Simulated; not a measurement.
## Al₁₆As₁₆H: single-point calculation (part 2 of 2)

Continued. System: Al₁₆As₁₆H (defect cell, 33 atoms in the cell). Method: DFT, PBE, plane waves, PAW, spin-polarised; cutoff 420 eV, 2×2×2 k-mesh, Gaussian smearing of 0.01 eV, collinear spins. The structure derives from a Materials Project entry.

**Output, continued**
```
--- Forces (eV/Å), atoms counted from 1 ---
  atom   1  Al    -0.00447996     0.00599327     0.00599327
  atom   2  Al    -0.00599327    -0.00447996    -0.00599327
  atom   3  Al     0.00599327     0.00447996    -0.00599327
  atom   4  Al     0.00538355    -0.00538355    -0.00538355
  atom   5  Al     0.00599327    -0.00447996     0.00599327
  atom   6  Al    -0.00599327     0.00599327     0.00447996
  atom   7  Al    -0.00599327    -0.00599327    -0.00447996
  atom   8  Al     0.00599327     0.00599327    -0.00447996
  atom   9  Al     0.00538355     0.00538355     0.00538355
  atom  10  Al    -0.00538355    -0.00538355     0.00538355
  atom  11  Al     0.00599327    -0.00599327     0.00447996
  atom  12  Al    -0.00599327     0.00447996     0.00599327
  atom  13  Al    -0.00538355     0.00538355    -0.00538355
  atom  14  Al    -0.00447996    -0.00599327    -0.00599327
  atom  15  Al     0.00447996     0.00599327    -0.00599327
  atom  16  Al     0.00447996    -0.00599327     0.00599327
  atom  17  As    -0.00597658    -0.00597658    -0.00597658
  atom  18  As     0.00000000    -0.00000000     0.00000000
  atom  19  As    -0.00000000     0.00607485     0.00000000
  atom  20  As    -0.00597658     0.00597658     0.00597658
  atom  21  As    -0.00000000     0.00000000     0.00000000
  atom  22  As     0.00597658    -0.00597658     0.00597658
  atom  23  As     0.00000000    -0.00000000     0.00000000
  atom  24  As    -0.00000000    -0.00000000     0.00000000
  atom  25  As     0.00607485    -0.00000000     0.00000000
  atom  26  As    -0.00000000    -0.00607485    -0.00000000
  atom  27  As    -0.00000000    -0.00000000     0.00607485
  atom  28  As     0.00597658     0.00597658    -0.00597658
  atom  29  As    -0.00000000     0.00000000    -0.00607485
  atom  30  As    -0.00607485    -0.00000000     0.00000000
  atom  31  As     0.00000000    -0.00000000     0.00000000
  atom  32  As    -0.00000000    -0.00000000    -0.00000000
  atom  33  H     -0.00000000    -0.00000000     0.00000000
  max |Σ_I F_I| component: 3.30e-17 eV/Å
--- Band table (eV; the first three rows and the last of 6) ---
  k-point 0 ↑: bands = ["-28.4099", "-28.4099", "-28.4099", "-28.4095", "-28.4095", "-28.4095", "-28.4088", "-28.4088", "-28.4088", "-28.4082", "-28.4082", "-28.4082", "-28.4036", "-28.4033", "-28.4033", "-28.4033", "-28.4032", "-28.4032", "-28.3973", "-28.3971", "-28.3971", "-28.3971", "-28.3970", "-28.3970", "-28.3893", "-28.3893", "-28.3892", "-28.3892", "-28.3892", "-28.3889", "-28.3871", "-28.3871", "-28.3871", "-28.3871", "-28.3871", "-28.3869", "-28.3867", "-28.3867", "-28.3867", "-28.3864", "-28.3864", "-28.3864", "-28.3862", "-28.3862", "-28.3862", "-28.3858", "-28.3858", "-28.3858", "-28.3780", "-28.3780", "-28.3779", "-28.3779", "-28.3779", "-28.3775", "-28.3775", "-28.3772", "-28.3772", "-28.3772", "-28.3771", "-28.3771", "-28.3598", "-28.3598", "-28.3598", "-28.3598", "-28.3598", "-28.3598", "-28.3598", "-28.3598", "-28.3567", "-28.3567", "-28.3567", "-28.3567", "-28.3502", "-28.3502", "-28.3502", "-28.3502", "-28.3502", "-28.3502", "-28.3502", "-28.3502", "-5.7040", "-4.4835", "-4.4525", "-4.4525", "-4.4501", "-4.4501", "-4.4501", "-4.4339", "-4.4339", "-4.4339", "-4.3599", "-4.3599", "-4.3599", "-3.8550", "-3.8550", "-3.8068", "0.4649", "0.6869", "0.6869", "0.6869", "1.5115", "1.5115", "1.5115", "1.5388", "1.5388", "1.5388", "1.5457", "1.5457", "1.5886", "1.5886", "1.5886", "2.9232", "3.1768", "3.1768", "3.1768", "3.2273", "3.2273", "3.2273", "3.2511", "3.2511", "3.2511", "3.2571", "3.2571", "3.8958", "3.8958", "3.8958", "3.9021", "3.9021", "3.9021", "4.9890", "5.0465", "5.0465", "5.0913", "5.0913", "5.0913", "5.1379", "5.1539", "5.1539", "5.1539", "5.1675", "5.1675", "5.1675", "5.9870", "5.9870", "5.9870", "7.5260", "7.5260", "7.7338", "8.2875"]
  k-point 1 ↑: bands = ["-28.4099", "-28.4099", "-28.4099", "-28.4095", "-28.4095", "-28.4095", "-28.4088", "-28.4088", "-28.4088", "-28.4082", "-28.4082", "-28.4082", "-28.4036", "-28.4033", "-28.4033", "-28.4033", "-28.4032", "-28.4032", "-28.3973", "-28.3971", "-28.3971", "-28.3971", "-28.3970", "-28.3970", "-28.3893", "-28.3893", "-28.3892", "-28.3892", "-28.3892", "-28.3889", "-28.3872", "-28.3872", "-28.3871", "-28.3871", "-28.3870", "-28.3869", "-28.3868", "-28.3868", "-28.3867", "-28.3863", "-28.3863", "-28.3863", "-28.3863", "-28.3863", "-28.3863", "-28.3858", "-28.3858", "-28.3857", "-28.3781", "-28.3780", "-28.3779", "-28.3779", "-28.3777", "-28.3776", "-28.3774", "-28.3773", "-28.3772", "-28.3772", "-28.3770", "-28.3770", "-28.3598", "-28.3598", "-28.3598", "-28.3598", "-28.3598", "-28.3598", "-28.3598", "-28.3598", "-28.3567", "-28.3567", "-28.3567", "-28.3567", "-28.3502", "-28.3502", "-28.3502", "-28.3502", "-28.3502", "-28.3502", "-28.3502", "-28.3502", "-5.3369", "-5.3099", "-4.7277", "-4.7065", "-4.6650", "-4.6598", "-4.1873", "-4.1738", "-4.1648", "-4.1372", "-4.1269", "-4.1176", "-4.0881", "-4.0754", "-3.8648", "-3.8623", "0.2251", "0.8615", "0.8631", "0.8963", "0.9164", "0.9410", "1.1809", "1.2582", "1.2668", "1.2922", "1.4367", "1.6327", "1.6535", "1.6751", "2.5377", "2.7236", "3.1095", "3.3557", "3.3731", "3.4117", "3.4323", "3.5210", "3.5571", "3.5657", "3.5679", "3.5766", "3.9387", "4.0130", "4.0182", "4.0491", "4.2473", "4.2550", "4.3661", "4.5085", "4.5215", "4.5239", "4.6730", "4.7016", "4.7131", "4.7338", "4.8883", "4.9013", "4.9373", "4.9476", "4.9561", "5.0270", "5.5941", "5.8188", "5.8375", "8.2435", "8.3908", "8.7942", "8.7959"]
  k-point 2 ↑: bands = ["-28.4099", "-28.4099", "-28.4099", "-28.4095", "-28.4095", "-28.4095", "-28.4088", "-28.4088", "-28.4088", "-28.4082", "-28.4082", "-28.4082", "-28.4036", "-28.4033", "-28.4033", "-28.4033", "-28.4032", "-28.4032", "-28.3973", "-28.3971", "-28.3971", "-28.3971", "-28.3971", "-28.3971", "-28.3893", "-28.3893", "-28.3892", "-28.3892", "-28.3892", "-28.3889", "-28.3873", "-28.3871", "-28.3871", "-28.3871", "-28.3870", "-28.3870", "-28.3868", "-28.3868", "-28.3868", "-28.3864", "-28.3864", "-28.3864", "-28.3862", "-28.3862", "-28.3862", "-28.3858", "-28.3858", "-28.3858", "-28.3782", "-28.3779", "-28.3779", "-28.3779", "-28.3777", "-28.3777", "-28.3773", "-28.3773", "-28.3772", "-28.3772", "-28.3772", "-28.3769", "-28.3598", "-28.3598", "-28.3598", "-28.3598", "-28.3598", "-28.3598", "-28.3598", "-28.3598", "-28.3567", "-28.3567", "-28.3567", "-28.3567", "-28.3502", "-28.3502", "-28.3502", "-28.3502", "-28.3502", "-28.3502", "-28.3502", "-28.3502", "-5.0351", "-4.9721", "-4.9721", "-4.9279", "-4.9279", "-4.9279", "-4.3720", "-4.3720", "-4.3720", "-4.2883", "-3.8314", "-3.8314", "-3.8201", "-3.7878", "-3.7878", "-3.7878", "-0.0070", "0.6009", "0.6009", "0.6009", "0.9994", "0.9994", "0.9994", "1.0092", "1.0092", "1.0092", "2.0184", "2.7963", "2.7963", "2.7963", "2.8125", "2.8125", "2.9357", "2.9357", "2.9357", "2.9577", "2.9577", "2.9577", "3.0458", "3.2825", "3.2825", "3.2924", "3.2924", "3.2924", "4.6082", "4.6082", "4.6082", "4.6884", "4.6884", "4.6884", "4.7306", "4.7306", "4.7306", "4.7665", "4.7665", "4.7665", "5.1456", "5.1456", "5.1854", "5.1854", "5.1854", "5.2331", "5.2331", "5.2331", "5.5916", "7.9895", "7.9895", "7.9895", "8.0626"]
  k-point 2 ↓: bands = ["-28.4033", "-28.4033", "-28.4033", "-28.4029", "-28.4029", "-28.4029", "-28.4022", "-28.4022", "-28.4022", "-28.4016", "-28.4016", "-28.4016", "-28.3975", "-28.3973", "-28.3973", "-28.3973", "-28.3972", "-28.3972", "-28.3935", "-28.3933", "-28.3933", "-28.3933", "-28.3932", "-28.3932", "-28.3873", "-28.3873", "-28.3872", "-28.3872", "-28.3872", "-28.3869", "-28.3857", "-28.3855", "-28.3855", "-28.3855", "-28.3854", "-28.3854", "-28.3848", "-28.3848", "-28.3848", "-28.3844", "-28.3844", "-28.3844", "-28.3842", "-28.3842", "-28.3842", "-28.3838", "-28.3838", "-28.3838", "-28.3767", "-28.3763", "-28.3763", "-28.3763", "-28.3762", "-28.3762", "-28.3752", "-28.3752", "-28.3751", "-28.3751", "-28.3751", "-28.3748", "-28.3580", "-28.3580", "-28.3580", "-28.3580", "-28.3580", "-28.3580", "-28.3580", "-28.3580", "-28.3529", "-28.3529", "-28.3529", "-28.3529", "-28.3474", "-28.3474", "-28.3474", "-28.3474", "-28.3474", "-28.3474", "-28.3474", "-28.3474", "-4.9822", "-4.9525", "-4.9525", "-4.9083", "-4.9083", "-4.9083", "-4.3474", "-4.3474", "-4.3474", "-4.2712", "-3.8063", "-3.8010", "-3.8010", "-3.7662", "-3.7662", "-3.7662", "0.2412", "0.6140", "0.6140", "0.6140", "1.0125", "1.0125", "1.0125", "1.0300", "1.0300", "1.0300", "2.3357", "2.8144", "2.8144", "2.8144", "2.8326", "2.8326", "2.9606", "2.9606", "2.9606", "2.9716", "2.9716", "2.9716", "3.1075", "3.3053", "3.3053", "3.3083", "3.3083", "3.3083", "4.6433", "4.6433", "4.6433", "4.7030", "4.7030", "4.7030", "4.7463", "4.7463", "4.7463", "4.7855", "4.7855", "4.7855", "5.1772", "5.1772", "5.2044", "5.2044", "5.2044", "5.2521", "5.2521", "5.2521", "6.3181", "8.0045", "8.0045", "8.0045", "8.0821"]
```

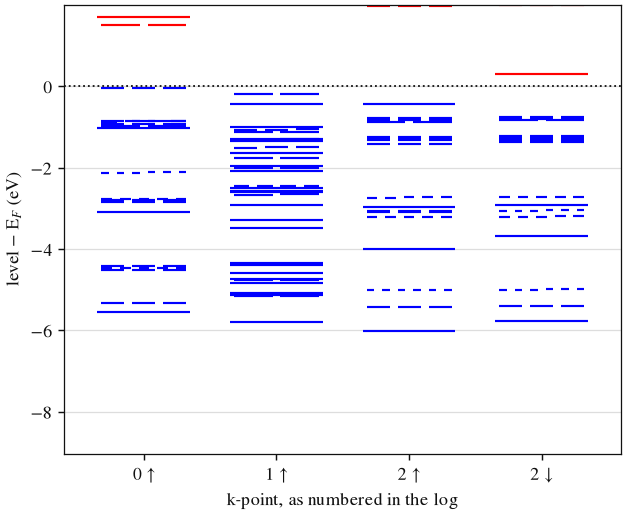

*Kohn–Sham levels near the Fermi level (dotted) at the few k-points that the log prints; levels within 0.02 eV of each other stand side by side.*

The system is metallic on the full mesh.

**Summary**

```json
{"quantity": "outcome", "value": "converged"}
{"quantity": "electrons treated", "value": "289"}
{"quantity": "free energy", "value": "−86327.7877 eV"}
{"quantity": "Fermi energy", "value": "6.014 eV"}
{"quantity": "gap on the k-point mesh", "value": "none (metallic)"}
{"quantity": "net moment of the cell", "value": "1.00 μB"}
{"quantity": "integrated absolute moment", "value": "1.06 μB"}
{"quantity": "largest force (length of the vector)", "value": "0.010 eV/Å"}
{"quantity": "hardware", "value": "4 threads of Intel Xeon @ 2.50GHz (Skylake/Cascade Lake), 128 GiB of memory available, shared host"}
{"quantity": "wall time", "value": "30 s (CPU time 1.8 min)"}
{"quantity": "peak memory", "value": "2.6 GiB"}
```

**Notes**

Settings noted for this run: scf.n_extra_bands set to 4.
